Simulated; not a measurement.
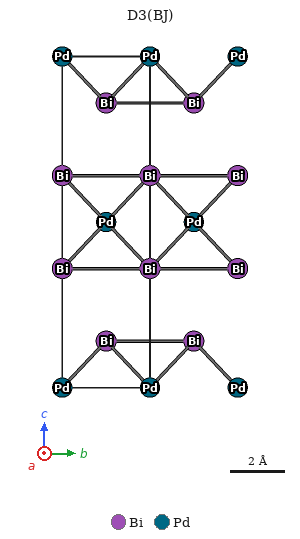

Crystalline Bi$_{2}$Pd (set up in I4/mmm), relaxed (cell and atoms) with several dispersion corrections. The picture shows the result with D3(BJ). A ball-and-stick model of the conventional cell (2 times the calculation's cell), repeated 1 × 2 × 1 with one cell outlined, seen along the a axis. Lengths and directions refer to the drawn axes.

Computed with an electronic-structure code: PBEsol, built-in PAW. Set-up: plane-wave cutoff 420 eV; k-point mesh 11 × 11 × 11; occupations fermi-dirac; smearing width 0.05 eV; no spin polarisation; cell and atoms relaxed; force threshold 0.01 eV/Å.

```json
{"dispersion correction": "D3(BJ)", "volume (Å³/atom)": "22.789", "a (Å)": "3.309", "c (Å)": "12.490"}
{"dispersion correction": "D4", "volume (Å³/atom)": "?", "a (Å)": "?", "c (Å)": "?"}
{"dispersion correction": "none", "volume (Å³/atom)": "24.112", "a (Å)": "3.357", "c (Å)": "12.835"}
{"dispersion correction": "D3(BJ)-ATM", "volume (Å³/atom)": "22.968", "a (Å)": "3.316", "c (Å)": "12.531"}
```

### Estimate the missing row from the others, and compare with the calculation.

With D4 the volume falls between D3(BJ)-ATM (22.968) and none (24.112). The calculation gives 23.386 Å³/atom (a = 3.333 Å, c = 12.634 Å). In order of volume: D3(BJ) < D3(BJ)-ATM < D4 < none; the spread is 5.8 %.

Each member starts from this one structure; whether another phase lies lower wasn't checked.

Cost: 4 timed runs behind this (inputs of 3 atoms) took 32 to 66 s of wall time each, on 2 threads of Arm Neoverse V2. Among them: PBEsol cell relaxation, 32 s; PBEsol+D4 cell relaxation, 47 s; PBEsol+D3(BJ) cell relaxation, 51 s. This isn't a like-for-like benchmark. The hosts were shared, so the times are rough. The program was a development build.
